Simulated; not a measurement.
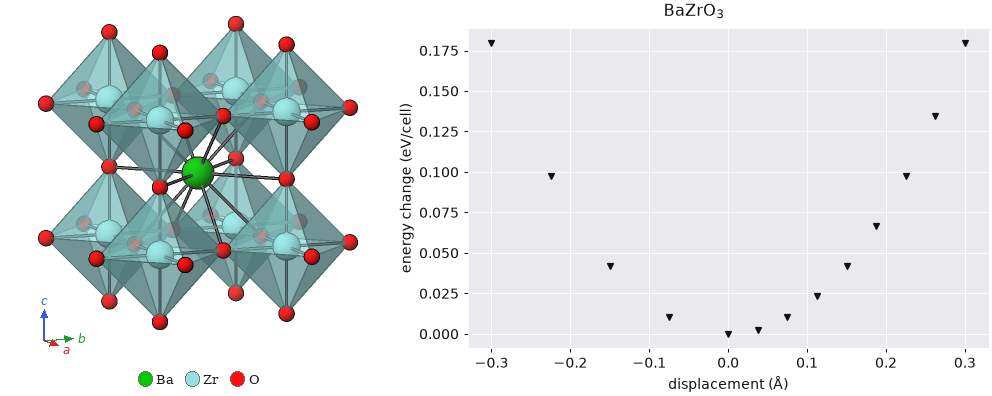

Plotted: energy change against displacement for BaZrO₃, space group Pm-3m (No. 221). The cell is drawn beside the plot.

Starting cell:
```
CELL_PARAMETERS angstrom
4.18150 0.00000 0.00000
0.00000 4.18150 0.00000
0.00000 0.00000 4.18150
ATOMIC_POSITIONS crystal
Ba 0.50000 0.50000 0.50000
Zr 0.00000 0.00000 0.00000
O 0.50000 0.00000 0.00000
O 0.00000 0.50000 0.00000
O 0.00000 0.00000 0.50000
```

Computed with an electronic-structure code: all atoms of one element of a crystal moved along a line, all else fixed, by plane-wave density functional theory with PAW datasets, free energies less that of the undisturbed cell; scalar-relativistic. Level: PBE, no spin polarisation.

```csv
setting,value
wave cutoff,420 eV
k mesh,6×6×6
occupations,Gaussian
smearing width,0.05 eV
k shift,"(0, 0, 0) (mesh steps)"
start,as given
moved element,Ba
direction,"(0, -0.7071, -0.7071) (Cartesian unit vector)"
```

The points at displacement −0.225, −0.075, 0.15 and 0.3 follow from computed ones by symmetry.

Q: Is the given structure stable along this path?

A: Yes: the energy rises on both sides of the starting structure, which is therefore a minimum along this path.

Q: What does the calculation give for the harmonic force constant k (E = k x²/2 near the start)?

A: 3.63 eV/Å².

Keep in mind: reference crystal is not relaxed.

Timing: 8 of the runs behind this (PBE single point; inputs of 5 atoms) took 3.4 to 13 s of wall time each (median 9.3 s), on one thread of Arm Neoverse V1. Launch command: `dft run input.yaml --threads 1 --pin off --max-ram 2560MiB --backend cpu --events-out ev --progress --plain --runs-dir out`. The hosts were shared with other jobs. The program was a development build.
